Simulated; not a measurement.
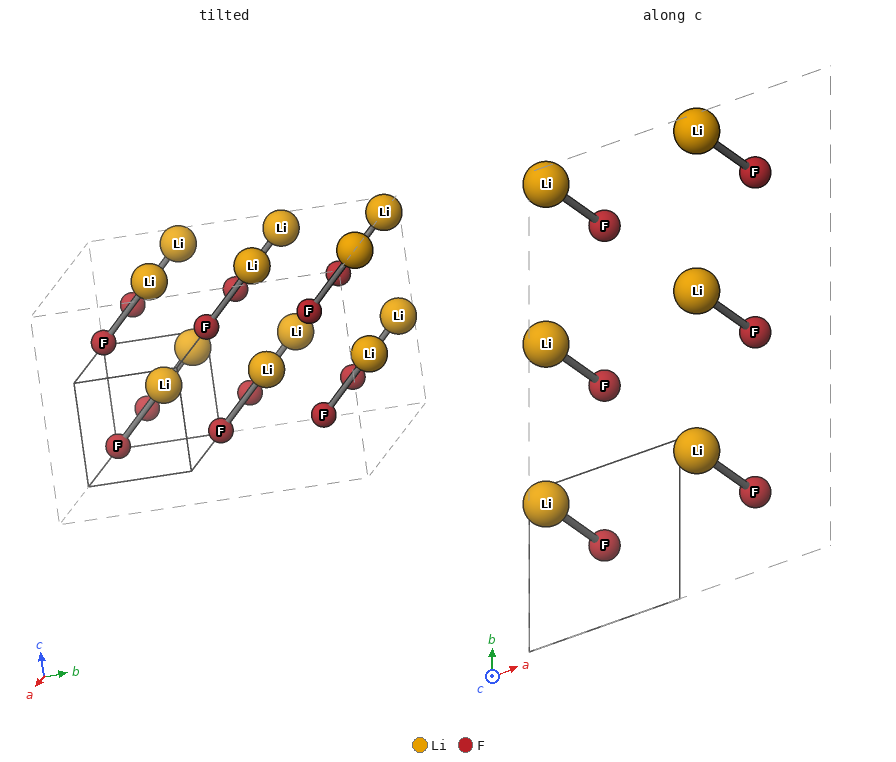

This ball-and-stick model is shown slightly off an axis and along the c axis. One simulation cell is drawn solid; the view covers 2×3×2 cells.

Input deck:
```yaml
crystal:
  lattice:
    - [0.0, 2.014, 2.014]
    - [2.014, 0.0, 2.014]
    - [2.014, 2.014, 0.0]
  atoms:
    - { symbol: Li, position: [0.1117179742, -0.1117179742, -0.1117179742] }
    - { symbol: F, position: [0.5, 0.5, 0.5] }
basis:
  ecutwfc: 420
kpoints:
  mp_grid: { grid: [10, 10, 10] }
hamiltonian:
  xc: pbe
scf:
  occupations: { method: gaussian, width: 0.05 }
output:
  forces: true
  stress: true
  eigenvalues: true
  write_density: true
  write_potential: true
  elf: true
  volumetric_format: npy
```
Run as:
```sh
dft run input.yaml --threads 1 --pin off --max-ram 2560MiB --backend cpu --events-out ev --progress --plain --runs-dir out
```

Level of theory and settings: DFT PBE, scalar-relativistic, plane waves, PAW, an energy cutoff of 420 eV, a 10×10×10 k-point mesh, Gaussian smearing of 0.05 eV, no spin polarisation.

> Metal or not?

An insulator at this level, with a gap of 8.80 eV on the k-mesh (the true edges may lie between mesh points, so the gap can be somewhat smaller).

> How far is the cell from zero pressure?

The computed pressure is 13.8 GPa (compressed: it would expand). The stress isn't hydrostatic: its largest component is 39.6 GPa in size.

Its origin is a structure as deposited in the Crystallography Open Database. The cell was then strained or its atoms displaced on purpose. The program was used for an electronic-structure calculation on it.

At this level of theory the run's own cell isn't at rest (compressed, at 14 GPa and force components up to 2.5 eV/Å), so its distances can differ from those at equilibrium, the more so the softer the solid.

Run time: the PBE single point behind this (2 atoms in its input) took 3.7 s of wall time on one thread of Arm Neoverse N1, with a peak memory of 0.27 GiB. The host was shared, so the time is rough. The program was a development build.
